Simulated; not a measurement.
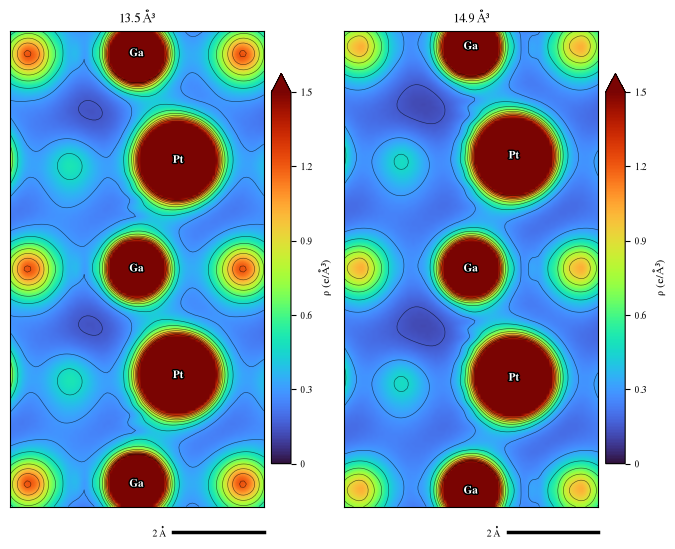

GaPt. The valence electron density of cells scaled evenly to different volumes (given per atom above each panel), on the (010) plane of each (indices in the axes of the cell below), at one length scale and on one colour scale.

A structure from a database of computed crystals, not necessarily the ambient phase.

The calculation used DFT r2SCAN, scalar-relativistic, plane waves, PAW.

The largest cell:

```
Ga Pt
1.0
     4.91913    0.00000    0.00000
     0.00000    4.91913    0.00000
     0.00000    0.00000    4.91913
Ga Pt
4 4
Direct
  0.09282 0.09282 0.09282
  0.40718 0.90718 0.59282
  0.90718 0.59282 0.40718
  0.59282 0.40718 0.90718
  0.39917 0.39917 0.39917
  0.10083 0.60083 0.89917
  0.60083 0.89917 0.10083
  0.89917 0.10083 0.60083
```

| volume (Å³/atom) | Ga–Pt contact in the plane (Å) | ρ at its midpoint (e/Å³) | pressure (GPa) | 
| --- | --- | --- | --- |
| 13.54 | 2.536 | 0.466 | 23.3 | 
| 14.43 | 2.581 | ? | ? | 
| 14.88 | 2.601 | 0.411 | 0.0 | 

### What values belong in the row with question marks?

Over the known rows ln ρ falls by 1.93 per Å of Ga–Pt distance (the line through the two), which gives 0.427 e/Å³ at 2.581 Å; the calculation gives 0.426 e/Å³. For the pressure, a straight line in volume between the neighbouring rows gives 7.8 GPa; the calculation gives 6.4, lower because pressure rises ever faster on compression.

Wall-clock times with 8 atoms in the input: r2SCAN relaxation (2 runs), 1.7 to 1.8 min each; r2SCAN single point, 2.8 min. They ran on 2 threads of Intel Xeon Platinum 8488C (Sapphire Rapids). Launch command: `dft run input.yaml --threads 2 --pin off --max-ram 5120MiB --backend cpu --events-out ev --progress --plain --runs-dir out`. The times give a sense of scale, and aren't a controlled comparison. The hosts were shared, so the times are rough. The program was a development build.
